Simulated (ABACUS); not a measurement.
## Geometry relaxation of LiF (part 2 of 2)

LiF (Fm-3m, 2 atoms in the cell); Kohn-Sham DFT of a periodic cell, revPBE, PseudoDojo NC SR 0.5 PBE standard, no spin polarisation (ABACUS 3.10.1); cutoff 1142.88 eV, 9×9×9 k-mesh, fermi-dirac of 0.05 eV. The structure derives from an entry of the Crystallography Open Database.

Geometry of the input (Å; fractional positions):
```
0.0000  2.0140  2.0140
2.0140  0.0000  2.0140
2.0140  2.0140  0.0000
F  0.5000  0.5000  0.5000
Li 0.0000  0.0000  0.0000
```

Log, continued:
```
 SETUP NONLOCAL PSEUDOPOTENTIALS IN PLANE WAVE BASIS
 F non-local projectors:
 projector 1 L=0
 projector 2 L=0
 projector 3 L=1
 projector 4 L=1
 projector 5 L=2
 Li non-local projectors:
 projector 1 L=0
 projector 2 L=0
 projector 3 L=1
 projector 4 L=1
      TOTAL NUMBER OF NONLOCAL PROJECTORS = 21

 Init Non-Local PseudoPotential table :
 Init Non-Local-Pseudopotential done.

                                     npwx = 1541

 Make real space PAO into reciprocal space.
       max mesh points in Pseudopotential = 1001
     dq(describe PAO in reciprocal space) = 0.01
                                    max q = 1104

 number of pseudo atomic orbitals for F is 2

 number of pseudo atomic orbitals for Li is 2
WARNING: norm of atomic wavefunction # 2 of atomic type Li is 0.997717, renormalized

 -------------------------------------------
 SELF-CONSISTENT
 -------------------------------------------
                                 init_chg = atomic

 PW ALGORITHM --------------- ION=   1  ELEC=   1--------------------------------

 Density error is 0.142326694617
                          Error Threshold = 0.01
----------------------------------------------------------
     Energy           Rydberg                 eV
----------------------------------------------------------
 E_KohnSham     -64.0032424232       -870.8087874313
 E_Harris       -61.9764786216       -843.2332512286
 E_Fermi        -0.0011135897        -0.0151511645
----------------------------------------------------------

 PW ALGORITHM --------------- ION=   1  ELEC=   2--------------------------------

 Density error is 0.0577122019699
                          Error Threshold = 0.00142326694617
----------------------------------------------------------
     Energy           Rydberg                 eV
----------------------------------------------------------
 E_KohnSham     -64.0437642351       -871.3601149664
 E_Harris       -65.3314918220       -888.8805476199
 E_Fermi        0.5651358026         7.6890670594
----------------------------------------------------------

 PW ALGORITHM --------------- ION=   1  ELEC=   3--------------------------------

 Density error is 0.00111302587452
                          Error Threshold = 0.000577122019699
----------------------------------------------------------
     Energy           Rydberg                 eV
----------------------------------------------------------
 E_KohnSham     -64.0560276196       -871.5269668715
 E_Harris       -63.9613823860       -870.2392524064
 E_Fermi        0.5699357765         7.7543740544
----------------------------------------------------------

 PW ALGORITHM --------------- ION=   1  ELEC=   4--------------------------------

 Density error is 2.60706661326e-05
                          Error Threshold = 1.11302587452e-05
----------------------------------------------------------
     Energy           Rydberg                 eV
----------------------------------------------------------
 E_KohnSham     -64.0562655014       -871.5302034197
 E_Harris       -64.0552502395       -871.5163900726
 E_Fermi        0.5697860722         7.7523372228
----------------------------------------------------------

 PW ALGORITHM --------------- ION=   1  ELEC=   5--------------------------------

 Density error is 6.1678090319e-06
                          Error Threshold = 2.60706661326e-07
----------------------------------------------------------
     Energy           Rydberg                 eV
----------------------------------------------------------
 E_KohnSham     -64.0562689366       -871.5302501584
 E_Harris       -64.0548897176       -871.5114849203
 E_Fermi        0.5700877207         7.7564413611
----------------------------------------------------------

 PW ALGORITHM --------------- ION=   1  ELEC=   6--------------------------------

 Density error is 2.5034106492e-08
                          Error Threshold = 6.1678090319e-08
----------------------------------------------------------
     Energy           Rydberg                 eV
----------------------------------------------------------
 E_KohnSham     -64.0562702565       -871.5302681166
 E_Harris       -64.0568662053       -871.5383764158
 E_Fermi        0.5707206754         7.7650531524
----------------------------------------------------------

 PW ALGORITHM --------------- ION=   1  ELEC=   7--------------------------------

 Density error is 2.89520239173e-09
                          Error Threshold = 2.5034106492e-10
----------------------------------------------------------
     Energy           Rydberg                 eV
----------------------------------------------------------
 E_KohnSham     -64.0562702695       -871.5302682934
 E_KS(sigma->0) -64.0562702695       -871.5302682934
 E_Harris       -64.0559899806       -871.5264547677
 E_band         -8.9855108917        -122.2541475682
 E_one_elec     -26.7763427620       -364.3108331642
 E_Hartree      17.3803390227        236.4716438806
 E_xc           -14.6798303251       -199.7293380945
 E_Ewald        -39.9804362051       -543.9617409153
 E_entropy(-TS) -0.0000000000        -0.0000000000
 E_descf        0.0000000000         0.0000000000
 E_exx          0.0000000000         0.0000000000
 E_Fermi        0.5707440390         7.7653710297
----------------------------------------------------------

 charge density convergence is achieved
 final etot is -871.53026829 eV
 EFERMI = 7.7653710297 eV

 STATE ENERGY(eV) AND OCCUPATIONS    NSPIN == 1
 1/9 kpoint (Cartesian) = 0.0000 0.0000 0.0000 (1471 pws)
       1       -40.7825     0.00274348
       2       -19.2031     0.00274348
       3       0.504316     0.00274348
       4       0.504316     0.00274348
       5       0.504316     0.00274348
       6        9.24298    4.01712e-16
       7        23.8813        0.00000
       8        23.8813        0.00000
       9        23.8813        0.00000

 2/9 kpoint (Cartesian) = 0.026933 0.026933 0.026933 (1516 pws)
       1       -40.7778      0.0219479
       2       -19.1613      0.0219479
       3       0.189770      0.0219479
       4       0.479569      0.0219479
       5       0.479569      0.0219479
       6        9.59518    2.80451e-18
       7        21.1062        0.00000
       8        22.5868        0.00000
       9        22.5868        0.00000

 3/9 kpoint (Cartesian) = 0.053865 0.053865 0.053865 (1534 pws)
       1       -40.7658      0.0219479
       2       -19.0529      0.0219479
       3      -0.529077      0.0219479
       4       0.418346      0.0219479
       5       0.418346      0.0219479
       6        10.3629    6.02344e-25
       7        18.5623        0.00000
       8        21.0526        0.00000
       9        21.0526        0.00000

 4/9 kpoint (Cartesian) = 0.080798 0.080798 0.080798 (1528 pws)
       1       -40.7522      0.0219479
       2       -18.9247      0.0219479
       3       -1.25426      0.0219479
       4       0.351144      0.0219479
       5       0.351144      0.0219479
       6        10.9904    2.13509e-30
       7        17.1255    1.09737e-83
       8        19.8697        0.00000
       9        19.8697        0.00000

 5/9 kpoint (Cartesian) = 0.10773 0.10773 0.10773 (1532 pws)
       1       -40.7433      0.0219479
       2       -18.8380      0.0219479
       3       -1.69139      0.0219479
       4       0.308608      0.0219479
       5       0.308608      0.0219479
       6        11.2091    2.68807e-32
       7        16.6651    1.09498e-79
       8        19.2399        0.00000
       9        19.2399        0.00000

 6/9 kpoint (Cartesian) = 0.0000 0.0000 0.053865 (1515 pws)
       1       -40.7762      0.0164609
       2       -19.1463      0.0164609
       3       0.212939      0.0164609
       4       0.399282      0.0164609
       5       0.399282      0.0164609
       6        9.73910    1.18255e-19
       7        22.0161        0.00000
       8        22.0161        0.00000
       9        22.1098        0.00000

[... levels at 3 further k points ...]

------------------------------------------------------------------------------------------
 TOTAL-FORCE (eV/Angstrom)
------------------------------------------------------------------------------------------
                        F1         0.0000000000         0.0000000000         0.0000000000
                       Li1         0.0000000000         0.0000000000         0.0000000000
------------------------------------------------------------------------------------------

----------------------------------------------------------------
 TOTAL-STRESS (KBAR)
----------------------------------------------------------------
         3.2101235106        -0.0000000000         0.0000000000
         0.0000000000         3.2101235106        -0.0000000000
         0.0000000000        -0.0000000000         3.2101235106
----------------------------------------------------------------
 TOTAL-PRESSURE: 3.210124 KBAR

 --------------------------------------------
 !FINAL_ETOT_IS -871.5302682934054701 eV
 --------------------------------------------
```

File opt.log:
```
       Step          Energy          fmax
LBFGS:    0     -871.509920        0.271965
LBFGS:    1     -871.512965        0.249877
LBFGS:    2     -871.530268        0.017585
```

Standard output:
```
ABACUS v3.10.1

               Atomic-orbital Based Ab-initio Computation at UStc

 dft_functional readin is: revpbe
 dft_functional in pseudopot file is: PBE
 Please make sure this is what you need
 dft_functional readin is: revpbe
 dft_functional in pseudopot file is: PBE
 Please make sure this is what you need

%%%%%%%%%%%%%%%%%%%%%%%%%%%%%%%%%%%%%%%%%%%%%%%%%%%%%%%%%%%%%%%%%%%%%%%%%%%%%%%%%%%%%%%%%%%%%%%%%%%%%%%%%
 Warning: the number of valence electrons in pseudopotential > 1 for Li: [He] 2s1
 Pseudopotentials with additional electrons can yield (more) accurate outcomes, but may be less efficient.
 If you're confident that your chosen pseudopotential is appropriate, you can safely ignore this warning.
%%%%%%%%%%%%%%%%%%%%%%%%%%%%%%%%%%%%%%%%%%%%%%%%%%%%%%%%%%%%%%%%%%%%%%%%%%%%%%%%%%%%%%%%%%%%%%%%%%%%%%%%%

 UNIFORM GRID DIM        : 36 * 36 * 36
 UNIFORM GRID DIM(BIG)   : 36 * 36 * 36
 ---------------------------------------------------------
 Self-consistent calculations for electrons
 ---------------------------------------------------------
 SPIN    KPOINTS         PROCESSORS  THREADS
 1       35              4           4
 ---------------------------------------------------------
 Use plane wave basis
 ---------------------------------------------------------
 ELEMENT NATOM       XC
 F       1
 Li      1
 ---------------------------------------------------------
 Initial plane wave basis and FFT box
 ---------------------------------------------------------
 -------------------------------------------
 SELF-CONSISTENT :
 -------------------------------------------
 START CHARGE      : atomic
 ITER       ETOT/eV          EDIFF/eV         DRHO     TIME/s
 DA1     -8.70808787e+02   0.00000000e+00   1.4233e-01   0.45
 DA2     -8.71360115e+02  -5.51327535e-01   5.7712e-02   0.42
 DA3     -8.71526967e+02  -1.66851905e-01   1.1130e-03   0.34
 DA4     -8.71530203e+02  -3.23654815e-03   2.6071e-05   0.48
 DA5     -8.71530250e+02  -4.67387392e-05   6.1678e-06   0.35
 DA6     -8.71530268e+02  -1.79581837e-05   2.5034e-08   0.43
 DA7     -8.71530268e+02  -1.76827927e-07   2.8952e-09   0.49
----------------------------------------------------------------
 TOTAL-STRESS (KBAR)
----------------------------------------------------------------
         3.2101235106        -0.0000000000         0.0000000000
         0.0000000000         3.2101235106        -0.0000000000
         0.0000000000        -0.0000000000         3.2101235106
----------------------------------------------------------------
 TOTAL-PRESSURE: 3.210124 KBAR
```

Trajectory as extended XYZ (Å, eV, eV/Å), 3 frames, from step=0 to step=2:
```
2
Lattice="0.0000 2.0140 2.0140 2.0140 0.0000 2.0140 2.0140 2.0140 0.0000" Properties=species:S:1:pos:R:3:forces:R:3 step=0 energy=-871.50992 pressure_GPa=5.33
F     2.0140    2.0140    2.0140    0.0000   0.0000   0.0000
Li    0.0000    0.0000    0.0000    0.0000   0.0000   0.0000
2
Lattice="0.0000 2.0179 2.0179 2.0179 0.0000 2.0179 2.0179 2.0179 0.0000" Properties=species:S:1:pos:R:3:forces:R:3 step=1 energy=-871.51297 pressure_GPa=4.87
F     2.0179    2.0179    2.0179    0.0000   0.0000   0.0000
Li    0.0000    0.0000    0.0000    0.0000   0.0000   0.0000
2
Lattice="0.0000 2.0628 2.0628 2.0628 0.0000 2.0628 2.0628 2.0628 -0.0000" Properties=species:S:1:pos:R:3:forces:R:3 step=2 energy=-871.53027 pressure_GPa=0.32
F     2.0628    2.0628    2.0628    0.0000   0.0000   0.0000
Li    0.0000    0.0000    0.0000    0.0000   0.0000   0.0000
```

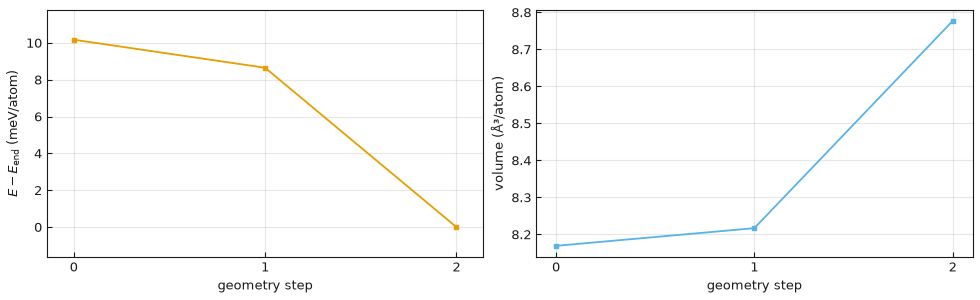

Progress of the relaxation, step by step (steps are counted from 0).

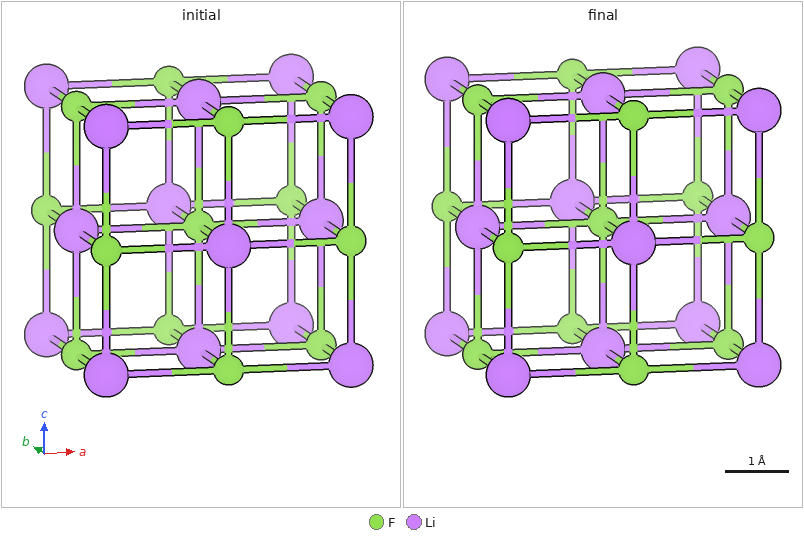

Before (left) and after (right) the relaxation, at one scale (ball-and-stick view of the cell 4 times as large as that of the calculation, set on its symmetry axes, seen slightly off an axis). The energy falls by 10.2 meV per atom in 2 geometry steps. All forces vanish by symmetry, so only the cell relaxes. Pressure: 5.33 GPa at the start and 0.32 GPa at the end. The atoms keep their places relative to the cell (all moves are under 0.005 Å). The drawn cell changes as follows: a = b = c 4.028 → 4.126 Å (+2.4 %); the volume changes by +7.4 %. Distances before and after: F1–Li2 2.014 → 2.063 Å. The space group stays Fm-3m (No. 225). (Atoms are counted from 1 in the order of the input.)
